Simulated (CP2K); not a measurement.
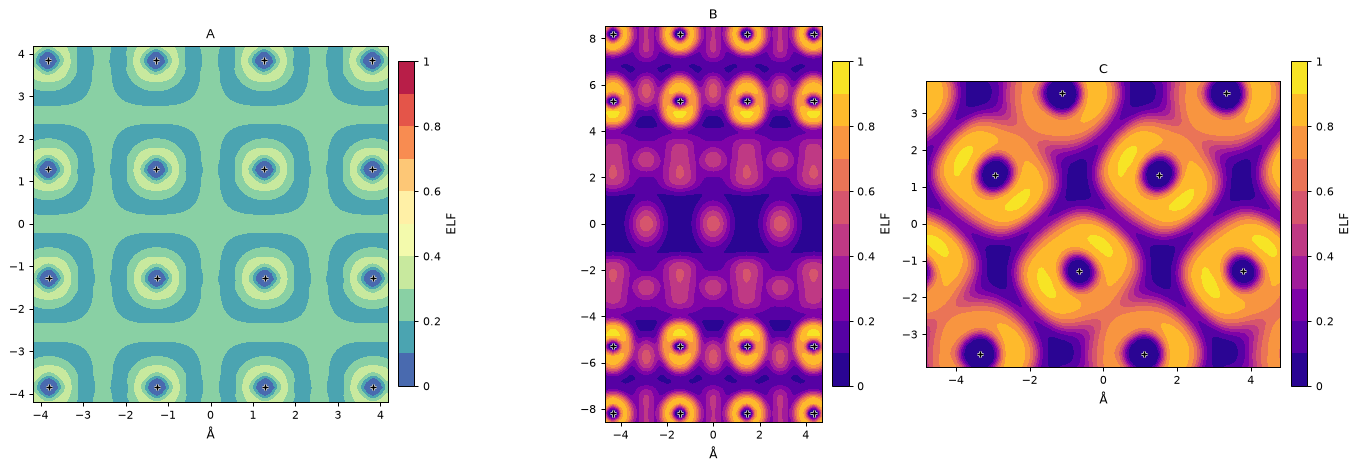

The ELF of 3 systems, each on a plane through atoms (crosses mark nuclei in the plane).

Theory: CP2K, Kohn-Sham DFT of a periodic cell, PBE, GTH-PBE with UZH-TZVP basis.

System 1: Cu, the (100) plane of the conventional cell. Space group P-1; changed on purpose from its base cell (cell strained at random at fixed volume); computed pressure about 3 GPa in this cell.

```
Cu
1.0
    -1.25558   -0.73557   -2.07048
     2.54379    0.00000    0.00000
    -0.00833   -1.50683    2.07048
Cu
1
Direct
  0.50000 0.00000 0.00000
```

System 2: WN2, the (010) plane of the conventional cell. Space group R-3m; not relaxed (largest force 0.4 eV/Å); computed pressure about −19 GPa in this cell.

```
W N
1.0
     0.00000    1.49352   -2.47417
     0.73064   -2.79612    0.00000
   -15.68563   -4.09872   -2.47417
W N
3 6
Direct
  0.33333 0.66667 0.66667
  0.66667 0.33333 0.33333
  0.00000 0.00000 0.00000
  0.33333 0.66667 0.84367
  0.66667 0.33333 0.51033
  0.00000 0.00000 0.17700
  0.00000 0.00000 0.82300
  0.33333 0.66667 0.48967
  0.66667 0.33333 0.15633
```

System 3: Te, the (101) plane of the conventional cell. Space group P1; changed on purpose from its base cell (atoms moved at random by about 0.05 A); not relaxed (largest force 0.3 eV/Å).

```cif
data_structure
_symmetry_space_group_name_H-M 'P 1'
_symmetry_Int_Tables_number 1
_cell_length_a 4.4540
_cell_length_b 4.4540
_cell_length_c 5.9240
_cell_angle_alpha 90.000
_cell_angle_beta 90.000
_cell_angle_gamma 120.000
_cell_volume 101.78
loop_
_atom_site_label
_atom_site_type_symbol
_atom_site_fract_x
_atom_site_fract_y
_atom_site_fract_z
_atom_site_occupancy
Te1 Te 0.72636 0.72628 0.99901 1
Te2 Te 0.00652 0.27843 0.67379 1
Te3 Te 0.27379 0.01099 0.33305 1
```

Which map belongs to which system?

Panel A is system 1, Cu: the plane holds Cu. Cu–Cu (2.54 Å): the ELF is about 0.25 at the midpoint (no shared electron pair shows on this line). Panel B is system 2, WN2: the plane holds W and N. W–W (2.89 Å): the ELF is about 0.40 at the midpoint. Panel C is system 3, Te: the plane holds Te. Te–Te (2.87 Å): the ELF peaks at about 0.80 between the atoms, as expected for a shared electron pair.

Time and hardware: 3 timed runs behind this (PBE single point) needed 16 s to 7.9 min of wall time each, on one thread of Arm Neoverse V1 or Arm Neoverse V2. Launch command of the longest: `OMP_NUM_THREADS=1 cp2k.psmp -i cu_scf.inp -o cu_scf.out`. The hosts were shared with other jobs.
